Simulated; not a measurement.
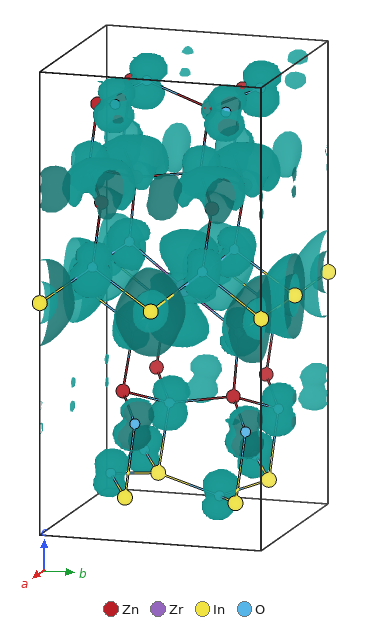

*Zr on an indium site in Zn3In2O6 (44-site supercell, relaxed). Density of the Kohn–Sham states between −0.25 and +0.25 eV from the Fermi level, scaled to one electron: teal surface at 0.003 1/Å³, in the supercell (defect at the centre) seen slightly off an axis.*

Host space group R3m; k mesh 2×2×1, Gaussian smearing of 0.05 eV; spin-polarised. The host cell comes from a database of computed structures, not from a measurement. Periodic copies of the defect are only 6.9 Å apart, so its states may overlap. The defect started at one place with small seeded moments; other sites and spin states weren't tried.

Method: DFT PBE, scalar-relativistic, plane waves, PAW.

Core electrons are frozen (PAW), so the fields are smoothed inside the atomic spheres.

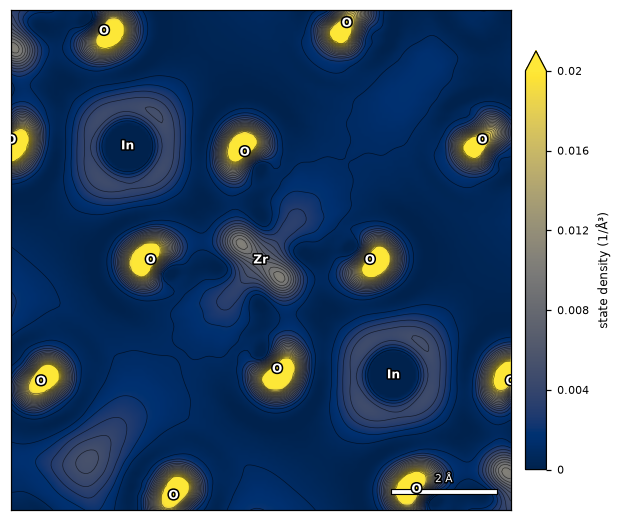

Second picture: a map on a plane through the defect site (centre) and two of its neighbours; periodic copies of the defect may show near the edges.

Q: Is this a localised defect state, and where does it sit?

A: The state is spread over much of the cell: about 20 % lies on the seven atoms within 2.2 Å of the site, out of 44.
Shares are sums over atomic cells sized by the Bader volumes.
Projected on a minimal set of atomic orbitals, a measure other than the cells, its character is O 2p (30 %), Zn 4s (25 %) and In 5s (20 %).
The window holds 1.0 one-electron states a cell.
The perfect supercell's gap on this k mesh is 0.5 eV (semilocal functionals narrow gaps, and a coarse mesh can miss the band edges).
The defect cell has no gap at its Fermi level, and these states belong to a host band.

Run times: 4 timed runs behind this (inputs of 44 atoms) took 14 s to 5.1 min of wall time each, on 4 threads of Arm Neoverse V1. Launch command: `dft run input.yaml --threads 4 --pin off --max-ram 10240MiB --backend cpu --events-out ev --progress --plain --runs-dir out`. The machines were shared, and the program was a development build.
